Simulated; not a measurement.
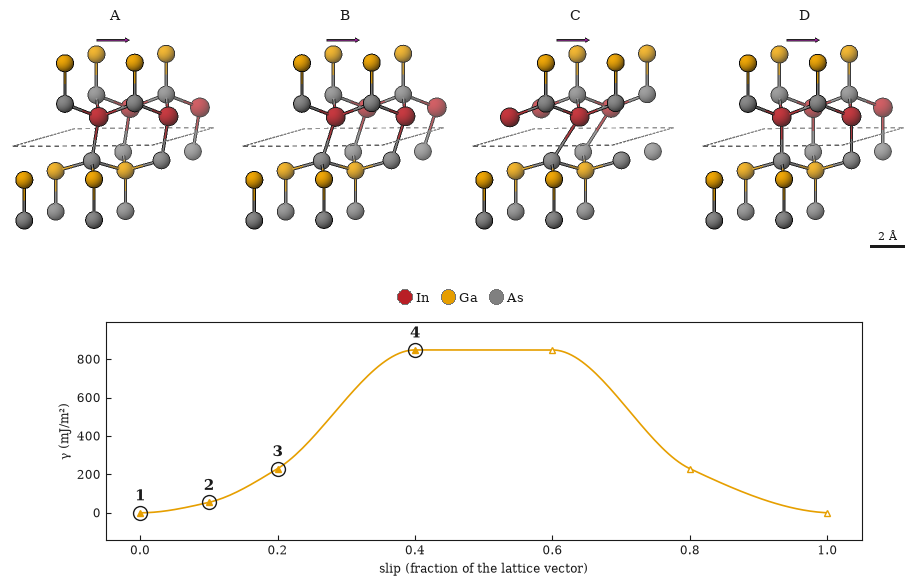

A scan of solid InGaAs$_{2}$ (R3m): the crystal above a cut along the (0 0 −1) plane of the conventional cell (between a plane of As below and one of In above, 2.64 Å apart) is slid rigidly by fractions of an in-plane lattice vector 4.16 Å long (a generalised stacking fault). One cut stands in each cell, which starts 20.5 Å high; nothing is relaxed, and the dashed outline marks the cut, the arrow on top the direction of slip. The frames are shuffled; the numbered points of the plot belong to them. Hollow markers are points alike by symmetry, not computed again. A ball-and-stick model of the layers on both sides of the cut, seen from the side, nearly along the cut plane.

Computed with DFT r2SCAN, scalar-relativistic, plane waves, PAW. Settings: plane-wave cutoff 500 eV; k-point mesh 9 × 9 × 2; occupations gaussian; smearing width 0.03 eV; no spin polarisation. Energies (free energies at the smearing named) are counted from the relaxed crystal.

Q: Which frame belongs to which numbered point?

A: Point 1 is frame D (the slip 0.00, 0 mJ/m²); 2 is frame A (the slip 0.10, 54 mJ/m²); 3 is frame B (the slip 0.20, 230 mJ/m²); 4 is frame C (the slip 0.40, 848 mJ/m²). The curve starts and ends at zero, since a full lattice vector restores the crystal. Its highest computed point is 848 mJ/m² at slip 0.40 and 0.60. The points are too sparse to place its extrema closely. Relaxation across the fault would lower the values.

Timing: 4 of the runs behind this (r2SCAN single point; inputs of 12 atoms) needed 22 s to 1.7 min of wall time each, on 2 threads of AMD EPYC 9R45 (Zen 5). Launch command: `dft run input.yaml --threads 2 --pin off --max-ram 5120MiB --backend cpu --events-out ev --progress --plain --runs-dir out`. The hosts were shared with other jobs. The program was a development build.
